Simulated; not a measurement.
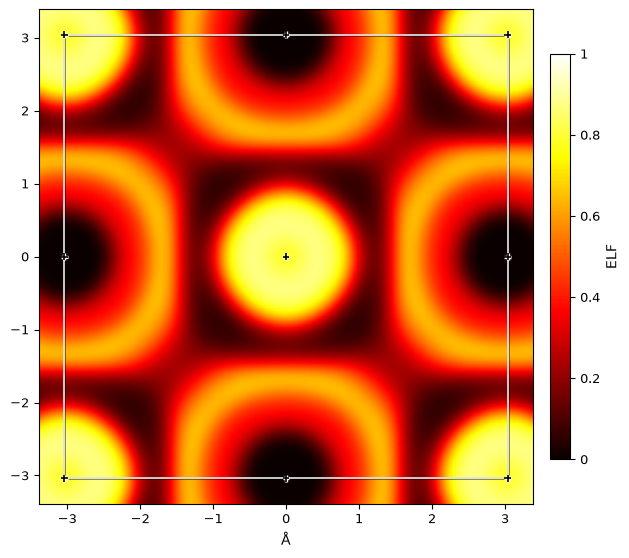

The ELF on a plane through atoms (crosses mark nuclei in the plane).

Method: Kohn-Sham DFT of a periodic cell, PBEsol, built-in PAW.

Candidates:
A. Te, a = 7.64 Å, b = 4.30 Å, c = 5.98 Å, α = 90.00°, β = 90.90°, γ = 90.00°. Space group C2/m; a cell that goes back to a database of computed crystals (as listed there, or changed since), not necessarily the ambient phase.
B. LuSb, a = 6.08 Å, b = 6.08 Å, c = 6.08 Å, α = 90.00°, β = 90.00°, γ = 90.00°. Space group Fm-3m; a cell that goes back to a database of computed crystals (as listed there, or changed since), not necessarily the ambient phase; computed pressure about −2 GPa in this cell.

Which system is this?

Candidate B: LuSb on the (001) plane of the conventional cell, which holds Lu and Sb. Lu–Sb (3.04 Å): the ELF peaks at about 0.65 in the valence shell of Sb, 1.3 Å from its nucleus, and is about 0.45 at the midpoint.

Wall time of the runs: PBEsol band structure (2 atoms), 4.1 s on 2 threads of Arm Neoverse V2; PBEsol single point (3 atoms), 15 s on one thread of Intel Xeon at 2.3 GHz. This isn't a like-for-like benchmark. The hosts were shared, and the program was a development build.
